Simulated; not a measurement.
A series of calculations on SnO$_{2}$

Part 1: Relaxation

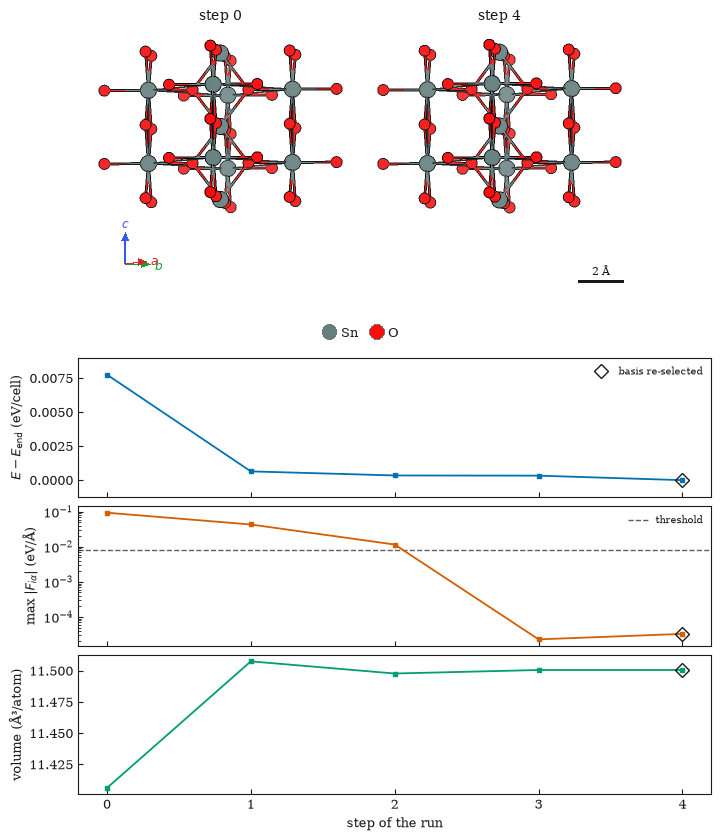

First and last geometry of a relaxation of crystalline SnO₂ (set up in P4_2/mnm), with the history of the run. The picture is a ball-and-stick view of the cell of the calculation, seen from a free direction.

Case: biaxial strain in the a-b plane of -4.0 %; c and atoms relaxed.

These are results of DFT r2SCAN, scalar-relativistic, plane waves, PAW, not measurements.

Input
```yaml
crystal:
  lattice:
    - [4.5695403457, 0.0, 0.0]
    - [0.0, 4.5695403457, 0.0]
    - [0.0, 0.0, 3.2775278136]
  atoms:
    - { symbol: Sn, position: [0.5, 0.5, 0.5] }
    - { symbol: Sn, position: [0.0, 0.0, 0.0] }
    - { symbol: O, position: [0.3062987237, 0.3062987237, 0.0] }
    - { symbol: O, position: [0.8062987237, 0.1937012763, 0.5] }
    - { symbol: O, position: [0.1937012763, 0.8062987237, 0.5] }
    - { symbol: O, position: [0.6937012763, 0.6937012763, 0.0] }
basis:
  ecutwfc: 500
kpoints:
  mp_grid: { grid: [6, 6, 8] }
hamiltonian:
  xc: r2scan
scf:
  occupations: { method: gaussian, width: 0.02 }
output:
  forces: true
  stress: true
  eigenvalues: true
relax:
  adjacent_minimum: "off"
  f_tol: 0.008
  max_steps: 40
  cell: { stress_tol: 0.015, fix: [a, b, gamma] }
```

Run as
```bash
dft run input.yaml --threads 1 --pin off --max-ram 2560MiB --backend cpu --events-out ev --progress --plain --runs-dir out
```

Did the run converge, and what did it change?

Answer. It converged. Over 3 accepted moves (4 points after the start) the energy falls by 7.8 meV per cell of the calculation. The largest force component goes from 0.094 to under 0.0001 eV/Å. The pressure goes from 12.03 to 9.64 GPa. At 1 point the geometry stayed and the basis and grid were re-selected for the new cell (energy shift of 0.3 meV per cell of the calculation at most each time). The largest moves relative to the cell, 0.006 Å, are those of O3, O4, O5 and O6. O3 goes along [1 1 0]. Sn stays in place. The volume changes by +0.8 %, with a = b unchanged at 4.570 Å, c 3.278 → 3.305 Å (+0.8 %). Near-neighbour distances that change, for instance: Sn1–O3 2.062 → 2.069 Å, Sn1–O4 1.979 → 1.986 Å. The space group stays P4_2/mnm (No. 136).

| step | E − E(0), meV/atom | largest force component, eV/Å | pressure, GPa | volume, Å³/atom | note |
| --- | --- | --- | --- | --- | --- |
| 0 | 0.00 | 0.0940 | 12.03 | 11.406 |  |
| 1 | -1.19 | 0.0434 | 9.48 | 11.508 |  |
| 2 | -1.24 | 0.0116 | 9.71 | 11.498 |  |
| 3 | -1.24 | 0.0000 | 9.64 | 11.501 |  |
| 4 | -1.29 | 0.0000 | 9.64 | 11.501 | same geometry, new basis |

Part 2: Relaxation

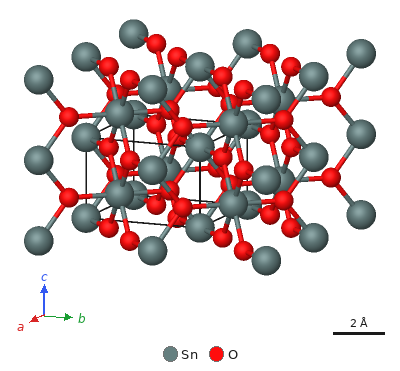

This is the input geometry for a relaxation of crystalline SnO2 (set up in Pnnm) (coarse preliminary run). Style: ball-and-stick. Shown: the cell of the calculation, repeated 2 × 2 × 2 with one cell outlined, slightly off an axis.

Level of theory: DFT r2SCAN, scalar-relativistic, plane waves, PAW.

The input:
```yaml
crystal:
  lattice:
    - [4.788004, 0.0, 0.0]
    - [0.0, 4.866582, 0.0]
    - [0.0, 0.0, 3.240898]
  atoms:
    - { symbol: Sn, position: [0.5, 0.5, 0.5] }
    - { symbol: Sn, position: [0.0, 0.0, 0.0] }
    - { symbol: O, position: [0.291855, 0.321042, 0.0] }
    - { symbol: O, position: [0.791855, 0.178958, 0.5] }
    - { symbol: O, position: [0.208145, 0.821042, 0.5] }
    - { symbol: O, position: [0.708145, 0.678958, 0.0] }
basis:
  ecutwfc: 500
kpoints:
  mp_grid: { grid: [4, 4, 6] }
hamiltonian:
  xc: r2scan
scf:
  occupations: { method: gaussian, width: 0.1 }
output:
  forces: true
  stress: true
  eigenvalues: true
relax:
  adjacent_minimum: "off"
  f_tol: 0.05
  max_steps: 80
  cell: { stress_tol: 0.5 }
```

Launched with:
```bash
dft run input.yaml --threads 1 --pin off --max-ram 2560MiB --backend cpu --events-out ev --progress --plain --runs-dir out
```

What does the optimiser find from here?

The largest moves relative to the cell, 0.092 Å, are those of O3, O4, O5 and O6. O3 goes along [1 −1 0]. Sn stays in place. The volume changes by −4.0 %, with a 4.788 → 4.759 Å (−0.6 %), b 4.867 → 4.759 Å (−2.2 %), c 3.241 → 3.200 Å (−1.2 %). Near-neighbour distances that change, for instance: Sn1–O4 2.096 → 2.057 Å, Sn1–O3 2.092 → 2.067 Å. The energy falls by 98.2 meV per cell of the calculation in 3 accepted moves (4 points after the start). Largest force component: 0.13 eV/Å at the start, 0.039 eV/Å at the end. The pressure goes from −8.21 to 0.02 GPa. The SCF was repeated once at an unchanged geometry on a basis and grid sized afresh for the cell, which shifted the energy by 1.6 meV per cell of the calculation at most.

History of the run:

| step | E − E(0), meV/atom | largest force component, eV/Å | pressure, GPa | volume, Å³/atom | note |
| --- | --- | --- | --- | --- | --- |
| 0 | 0.00 | 0.1258 | -8.21 | 12.586 |  |
| 1 | -15.00 | 0.0674 | 0.29 | 12.059 |  |
| 2 | -15.85 | 0.0647 | 0.12 | 12.073 |  |
| 3 | -16.64 | 0.0393 | 0.00 | 12.081 |  |
| 4 | -16.37 | 0.0394 | 0.02 | 12.081 | same geometry, new basis |

The end point in the same view:

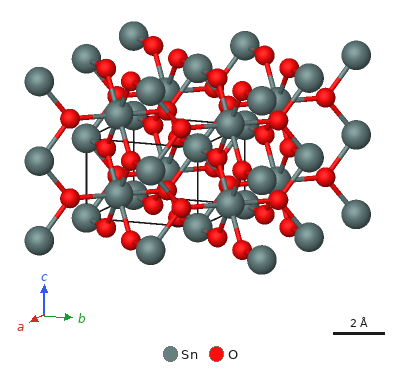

Part 3: Series

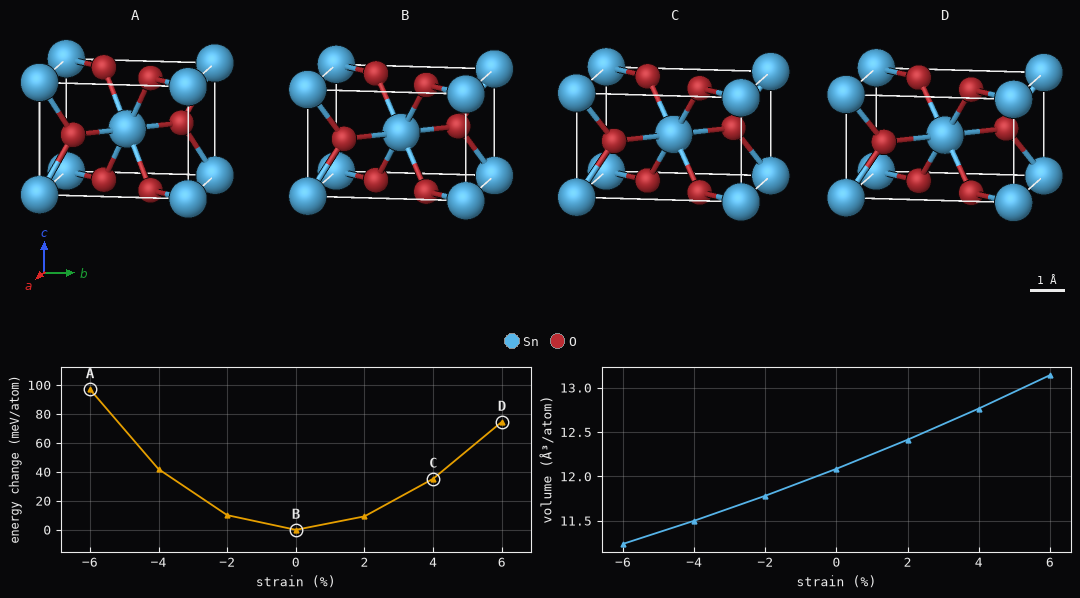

Members of a series of calculations on a crystal of SnO$_{2}$ (set up in P4_2/mnm), marked on the first curve. A ball-and-stick model of the cell of the calculation, seen slightly off an axis.

The calculation used an electronic-structure code, DFT r2SCAN, scalar-relativistic, plane waves, PAW. Settings: plane-wave cutoff 500 eV; k-point mesh 6 × 6 × 8; occupations gaussian; smearing width 0.02 eV; no spin polarisation.

### Which kind of strain is it, and how does the structure respond?

Biaxial strain in the a–b plane, c and atoms relaxed. A (strain −6.0 %): energy change 97.1 meV/atom, volume 11.24 Å³ per atom. B (strain 0.0 %): energy change 0.0 meV/atom, volume 12.09 Å³ per atom. C (strain 4.0 %): energy change 35.3 meV/atom, volume 12.77 Å³ per atom. D (strain 6.0 %): energy change 74.6 meV/atom, volume 13.14 Å³ per atom. The rest compares A with D. The volume changes by +16.9 %, with a = b 4.474 → 5.046 Å (+12.8 %), c 3.369 → 3.097 Å (−8.1 %). Some distances before and after: O–Sn 1.954 → 2.205 Å, O–Sn 2.074 → 2.063 Å.

Wall times with 6 atoms in the input, where recorded: r2SCAN single point, 6.5 s on one thread of Intel Xeon 6975P-C (Granite Rapids); r2SCAN cell relaxation (6 runs), 1.7 to 2.4 min each on one thread of Intel Xeon at 2.5 GHz (Skylake/Cascade Lake). This isn't a like-for-like benchmark. The hosts were shared, so the times are rough. The program was a development build.
